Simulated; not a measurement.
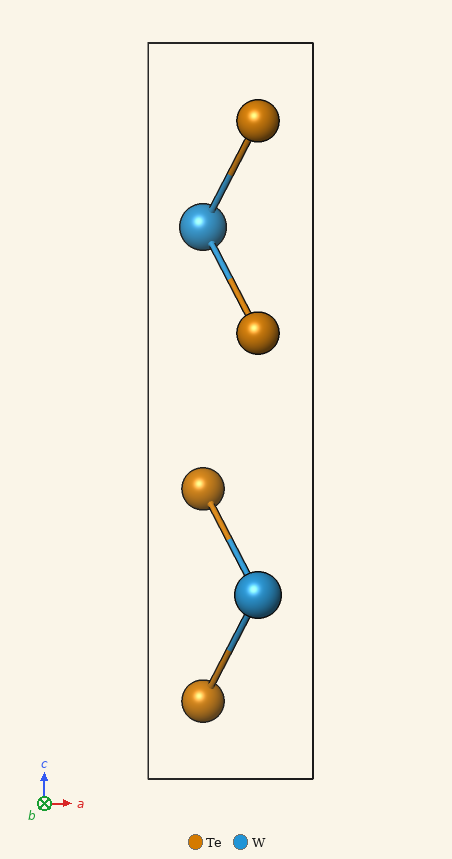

This ball-and-stick model is shown along the b axis. Thin lines show the conventional unit cell, with boundary atoms drawn in all their periodic places.

Cell constants: a = 3.322 Å, b = 3.322 Å, c = 12.844 Å, α = 90.00°, β = 90.00°, γ = 120.00°.

**What ratio of elements does the structure have?**

Te2W. The cell holds 4 Te, 2 W, counting shared atoms by their share.

**Describe the bonded network.**

The contacts within bonding distance build Te2W layers parallel to (001).

It derives from a structure listed in the Materials Project. It was relaxed with DFT PBE+D3(BJ), scalar-relativistic, plane waves, PAW under a constraint or pressure on the cell, so some stress remains.

At this level of theory the cell isn't at rest (compressed, at 15 GPa), so its distances can differ from those at equilibrium, the more so the softer the solid.

Cost: the run behind this (6 atoms in its input) took 1.7 min (wall time) on one thread of Intel Xeon Platinum 8488C (Sapphire Rapids), with a peak memory of 0.65 GiB. The host was shared with other jobs. The program was a development build.
